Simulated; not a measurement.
**A Fermi-surface study of NbB2 in space group P6/mmm**

The calculation's input:

```yaml
crystal:
  lattice:
    - [3.086, 0.0, 0.0]
    - [-1.543, 2.6725544, 0.0]
    - [0.0, 0.0, 3.306]
  atoms:
    - { symbol: Nb, position: [0.0, 0.0, 0.0] }
    - { symbol: B, position: [0.33333333, 0.66666667, 0.5] }
    - { symbol: B, position: [0.66666667, 0.33333333, 0.5] }
basis:
  ecutwfc: 420
kpoints:
  mp_grid: { grid: [18, 18, 12] }
hamiltonian:
  xc: pbe
scf:
  occupations: { method: gaussian, width: 0.05 }
output:
  forces: true
  eigenvalues: true
  eigenstates:
    nscf_kmesh: { grid: [30, 30, 24] }
    top_band: c6
    de_dk: true
    localisation: true
  stress: true
checkpoint:
  write: ck
  compress: false
  write_wavefunctions: false
  write_every: 100000
```

Command:

```sh
dft run input.yaml --threads 1 --pin off --max-ram 3072MiB --backend cpu --events-out ev --progress --plain --runs-dir out
```

Computed with an electronic-structure code, DFT PBE, scalar-relativistic, plane waves, PAW; levels and slopes on a dense k mesh at the converged density. No spin polarisation. Mesh 30×30×24, interpolated with the band slopes. Cell and positions as given, without relaxation (residual pressure 6 GPa).

## 1. The sheets

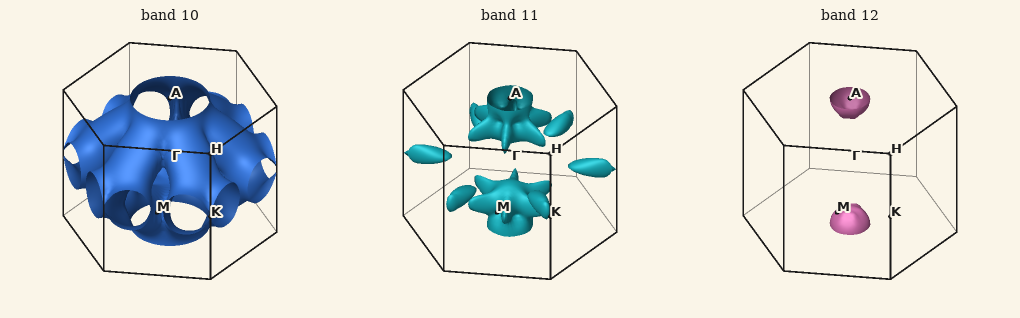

Fermi surface of this crystal. Each panel holds one band. The brighter face of a sheet looks towards empty states.

**Describe the Fermi surface sheet by sheet.**

Three bands cross the Fermi level; this is a three-dimensional metal. Band 13 ends within 1 meV of the level without crossing it.

Band 10: a sheet that is open in all directions, neither an electron nor a hole pocket (the band is filled at A and empty at Γ, H, M and L).
Band 11: one electron pocket centred at A (3.5 % of the zone) and six electron pockets on the K–Γ line (each 0.16 % of the zone).
Band 12: one electron pocket centred at A (0.74 % of the zone).
A pocket cut by a face of the zone is counted once with the part on the opposite face.

## 2. Speeds

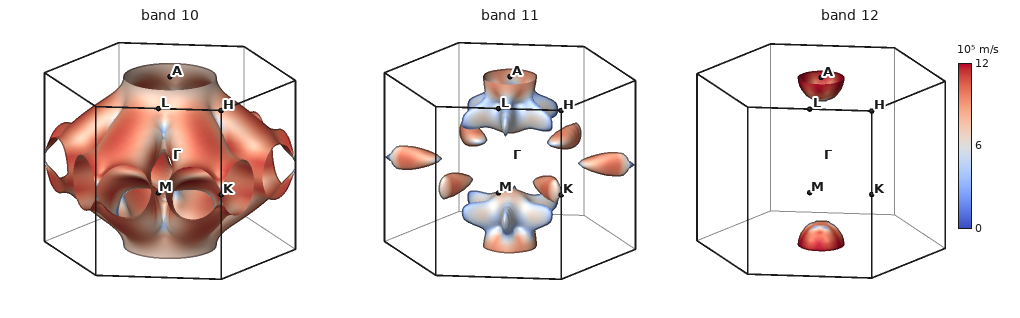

Fermi surface of this crystal, coloured by the Fermi speed.

**Give the range and mean of the Fermi speed for each band.**

Band 10: 6.5 to 11 × 10⁵ m/s over most of the sheet, 9.0 × 10⁵ m/s on average over states. Band 11: 3.7 to 9.8 × 10⁵ m/s over most of the sheet, 6.3 × 10⁵ m/s on average over states. Band 12: 1.9 to 12 × 10⁵ m/s over most of the sheet, 9.9 × 10⁵ m/s on average over states.

**Which of these bands adds most to the density of states at the Fermi level?**

Band 10, with 0.66 of 1.0 states/eV per cell.

## 3. Weight on the atoms

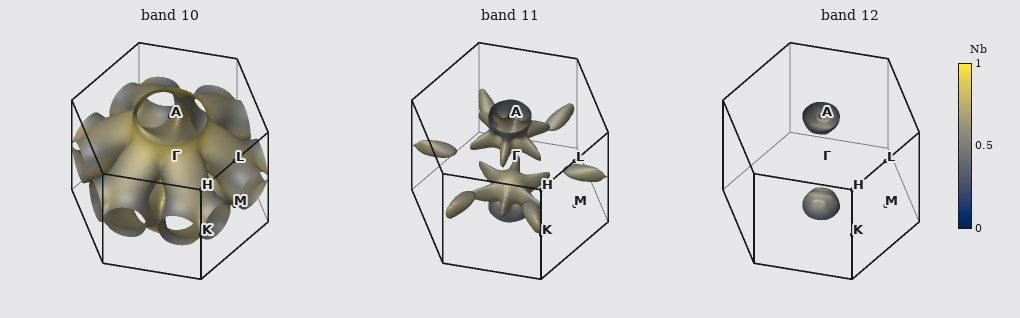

Fermi surface of this crystal, coloured by the weight of the states on Nb (Voronoi cells).

**On which elements do the states at the Fermi level lie?**

Band 10: Nb (64 %) and B (36 %). Band 11: Nb (59 %) and B (41 %). Band 12: B (52 %) and Nb (48 %).

Spin-orbit coupling is left out; with Nb it can split, shift or remove sheets. A band edge lies within 0.03 eV of the Fermi level, so pockets and density of states there aren't settled. Necks and pockets thinner than about two mesh steps aren't resolved, so separate pockets may in truth be joined.

Cost: 12 s on 1 thread of AMD EPYC 9R45 96-Core Processor (Zen 5) (shared host), peak memory 0.57 GiB.
